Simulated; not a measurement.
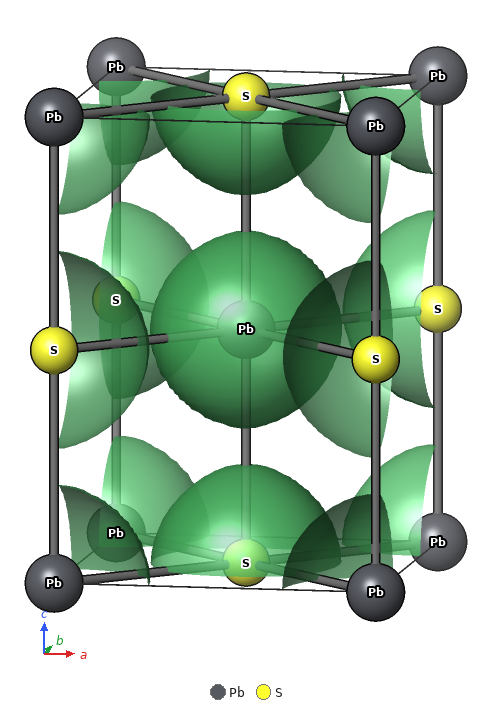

*PbS. Isosurface of the valence pseudo-density at 0.3 e/Å³ (green), seen slightly off an axis. Sticks mark near contacts.*

Space group Immm; changed on purpose from its base cell (strain +0.0375 x Voigt [0, 0, 0, 1, 0, 0], atoms carried along).

Computed with an electronic-structure code, DFT r2SCAN, scalar-relativistic, plane waves, PAW.

```xyz
4
Lattice="0.0000 2.9094 -2.9094 0.0000 3.0206 3.0206 5.9300 0.0000 0.0000" Properties=species:S:1:pos:R:3 pbc="T T T"
Pb    0.0000    0.0000    0.0000
Pb    2.9650    2.9650    0.0556
S     2.9650    0.0000    0.0000
S     0.0000    2.9650    0.0556
```

### What does this surface tell about the bonding?

At this value the density breaks into separate islands; it holds about 80 % of the electrons treated as valence (semicore included). It bridges none of the near contacts. It is pinched off along the sampled Pb–S (2.96 Å) contacts. On the grid the lowest density along these lines, outside the cores, is 0.22 e/Å³ (Pb–S, 2.96 Å).

Time and hardware: the r2SCAN single point behind this (2 atoms in its input) needed 16 s of wall time on one thread of Arm Neoverse V1, with a peak memory of 0.5 GiB. The host was shared with other jobs. The program was a development build.
